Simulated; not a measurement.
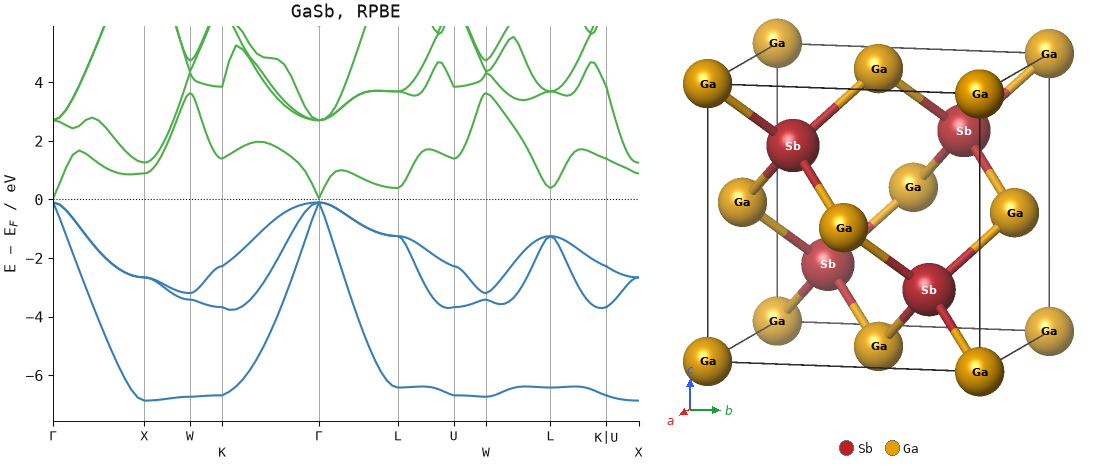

Band structure, beside the structure. Energies are counted from the Fermi level.

System: zincblende GaSb, space group F-43m, 2 atoms in the primitive cell.

Space group F-43m (No. 216). a = 6.118 Å, b = 6.118 Å, c = 6.118 Å, α = 90.00°, β = 90.00°, γ = 90.00°
| atom | site | symmetry | x | y | z |
| --- | --- | --- | --- | --- | --- |
| Sb | 4c | -43m | 0.2500 | 0.2500 | 0.2500 |
| Ga | 4a | -43m | 0.0000 | 0.0000 | 0.0000 |

Computed with an electronic-structure code: RPBE, built-in PAW, no spin polarisation, no spin-orbit coupling, 8×8×8 k mesh, 420 eV cutoff, Fermi-Dirac smearing of 0.05 eV.

**Is there a gap? Give its size, its kind and where the band edges lie.**

A semiconductor. The gap along this path is 0.13 eV and direct: both edges lie at Γ.

**What are the direct gaps at K, Γ and U?**

The direct gaps are 3.67 eV at K, 0.13 eV at Γ and 3.67 eV at U.

Spin-orbit coupling is left out, which matters for Sb and can close so small a gap. The PAW data sets were made with another functional. LDA, GGA and most meta-GGA functionals understate gaps. The cell is at 4 GPa in this functional.

The RPBE band structure behind this (2 atoms in its input) needed 7.1 s of wall time on 2 threads of AMD EPYC 7R43 (Zen 3), with a peak memory of 0.42 GiB. The command was `dft run input.yaml --threads 2 --pin off --max-ram 5632MiB --backend cpu --events-out ev --progress --plain --runs-dir out`. The host was shared, so the time is rough. The program was a development build.
